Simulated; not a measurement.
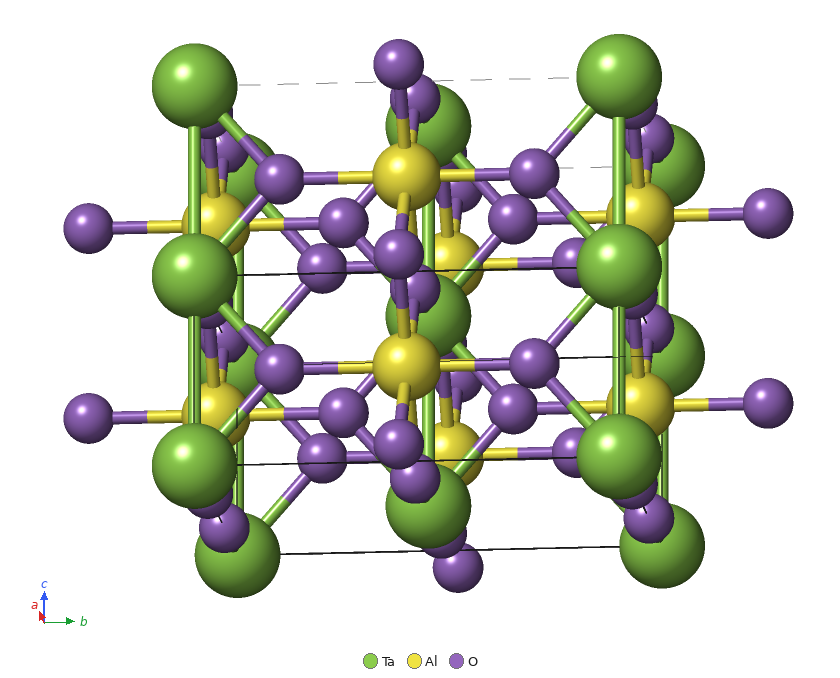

We look at a ball-and-stick model of the crystal from a general direction. The solid frame is a single conventional unit cell within a 1×1×2 block. Some atoms of the next cells are drawn as well. Cell: a = 6.437 Å, b = 6.591 Å, c = 3.002 Å, α = 90.00°, β = 90.00°, γ = 90.00°.

What structure is drawn here?

Formula: TaAlO4. The atoms follow space group Cmmm (No. 65); the Bravais lattice is base-centred orthorhombic. Content of the cell: 2 Ta, 2 Al, 8 O (Z = 2). Around each Ta lie six O and two Ta (about 2.0 Å to O, 3.0 Å to Ta). Al sits among six O in a distorted octahedral arrangement at about 1.9 Å. O takes two kinds of site: 4g with two Al and one Ta (about 1.9 Å to Al, 2.0 Å to Ta); 4j with two Ta and one Al (about 2.0 Å to Ta, 2.0 Å to Al). The bonds build a three-dimensional framework.

The starting point was a structure listed in the Materials Project. Earlier steps of the study may have refined or changed the cell and positions. A calculation with the program used it as input.

The PBE single point with spin-orbit coupling behind this (6 atoms in its input) needed 2.1 min (wall time) on one thread of Arm Neoverse V1. The command was `dft run input.yaml --threads 1 --pin off --max-ram 2560MiB --backend cpu --events-out ev --progress --plain --runs-dir out`. The host was shared with other jobs. The program was a development build.
